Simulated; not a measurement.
Here is a crystal structure:

```xyz
2
Lattice="2.8906 0.0000 0.0000 0.0000 2.8906 0.0000 0.0000 0.0000 3.1420" Properties=species:S:1:pos:R:3 pbc="T T T"
Mo    0.0000    0.0000    0.0000
Mo    1.4453    1.4453    1.5710
```

Question: Interpret the file: composition, symmetry and coordination.

Answer: The element is molybdenum. Symmetry: I4/mmm (No. 139), body-centred tetragonal lattice. The cell holds two atoms. Counting atoms within bonding range gives coordination numbers of Mo 8. Some metal-metal contacts may not be counted.

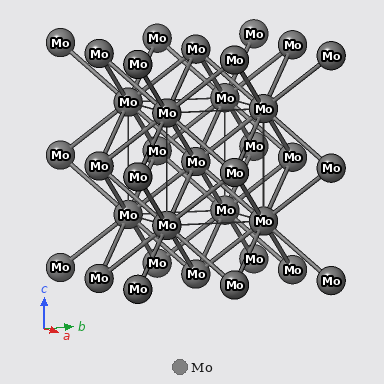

An orthographic ball-and-stick view of the structure, slightly off an axis. The frame is the conventional unit cell; atoms at its boundary are shown with their periodic copies. Atoms of adjacent cells appear where they bond to atoms in the box.

Provenance: a structure as deposited in the Crystallography Open Database. The cell was then strained or its atoms displaced on purpose. It was run through an electronic-structure code as a DFT input.

At this level of theory the cell isn't at rest (compressed, at 60 GPa), so its distances can differ from those at equilibrium, the more so the softer the solid.

The PBEsol single point behind this took 10 s of wall time on one thread (processor not recorded). The program was a development build.
